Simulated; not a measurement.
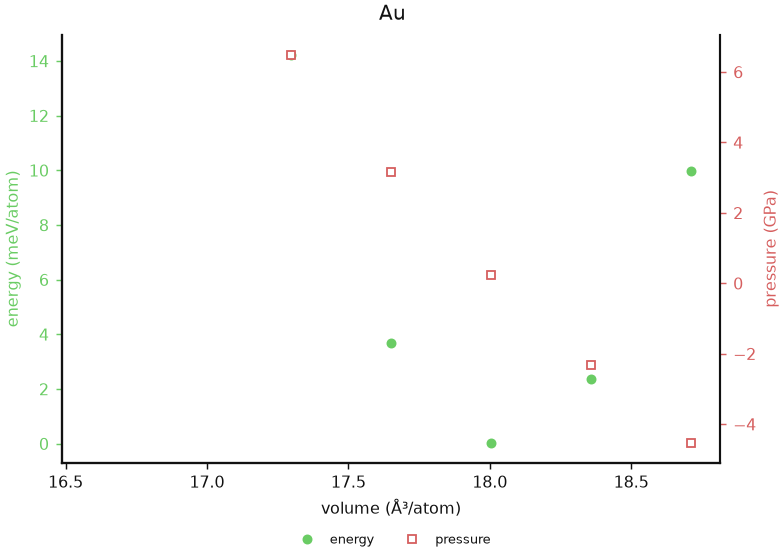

The figure shows the energy and pressure against volume for Au, space group Cmcm (No. 63).

Cell as given: a = 2.920 Å, b = 2.920 Å, c = 4.893 Å, α = 90.00°, β = 90.00°, γ = 122.19°; 2 atoms.

How it was computed, with an electronic-structure code: all-electron LAPW DFT, no spin polarisation; energies at scaled volumes of the given cell, shape and fractions fixed, counted from the fit's minimum, third-order Birch-Murnaghan fit. Level: PBE.

| setting | value |
| --- | --- |
| k mesh | 11×11×6 |
| occupations | Fermi–Dirac |
| smearing width | 0.05 eV |
| potentials | all electron LAPW, scalar relativistic |
| program settings | basis error eV/atom 0.0005 |

The points at volume 16.59 Å³/atom and 16.94 Å³/atom are left out of the plot. What values does the calculation give there?

```csv
volume (Å³/atom),energy (meV/atom),pressure (GPa)
16.59,60.00,14.65
16.94,32.63,10.30
```

Limits of the calculation: spin-orbit coupling left out, heavy elements; the atomic fractions, and in a volume scan the shape, are frozen while scaling, which makes layered, chain and framework solids too stiff.

The PBE equation of state behind this (2 atoms in its input) needed 4.1 min of wall time on one thread of Intel Xeon 6975P-C (Granite Rapids). The host was shared, and the program was a development build.
